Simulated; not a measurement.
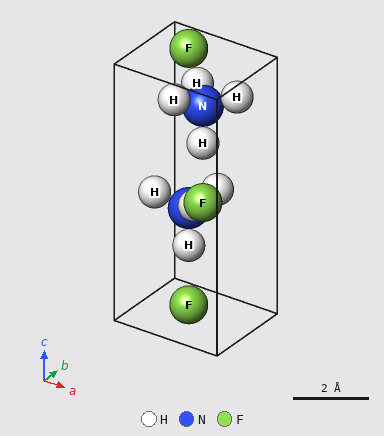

Spheres-only drawing of the structure, looking slightly off an axis. The conventional unit cell is drawn as a box.

H$_{4}$NF, space group P6_3mc (No. 186), a = 4.413 Å, b = 4.413 Å, c = 7.135 Å, α = 90.00°, β = 90.00°, γ = 120.00°. It goes back to a structure listed in the Materials Project. Earlier steps of the study may have refined or changed the cell and positions. It was the input of a calculation with the program.

This one geometry was computed with an electronic-structure code (DFT, plane waves, PAW) at four levels of theory: HSE06, PBE, r2SCAN and PBE0.

Which level gives the highest pressure at this volume, and what does that say about its equilibrium volume?

Highest: PBE (2.2 GPa), which points to the largest equilibrium volume. Lowest, with the smallest volume: HSE06 (0.2 GPa), r2SCAN (0.3 GPa) and PBE0 (0.2 GPa). Levels within 0.5 GPa of each other can't be told apart.

How does the band gap change with the level of theory?

PBE: a gap of 6.03 eV, indirect; r2SCAN: a gap of 6.59 eV, indirect; HSE06: a gap of 7.85 eV, indirect; PBE0: a gap of 8.62 eV, indirect.

Collect the results in a table.

| level | cutoff (eV) | k-mesh of the run's cell | gap (eV) | pressure (GPa) |
| --- | --- | --- | --- | --- |
| HSE06 | 420 | 6×6×2 | 7.85 | 0.2 |
| PBE | 420 | 6×6×4 | 6.03 | 2.2 |
| r2SCAN | 500 | 6×6×4 | 6.59 | 0.3 |
| PBE0 | 420 | 6×6×2 | 8.62 | 0.2 |

Gaps are taken on the k-mesh or band path of each run.

Wall times with 12 atoms in the input: PBE band structure, 5.4 s; r2SCAN single point, 10 s; HSE06 single point, 28 s; PBE0 single point, 36 s. They ran on one NVIDIA H100 GPU, with 2 threads of AMD EPYC 7R13 (Zen 3). This isn't a like-for-like benchmark. The hosts were shared, so the times are rough. The program was a development build.
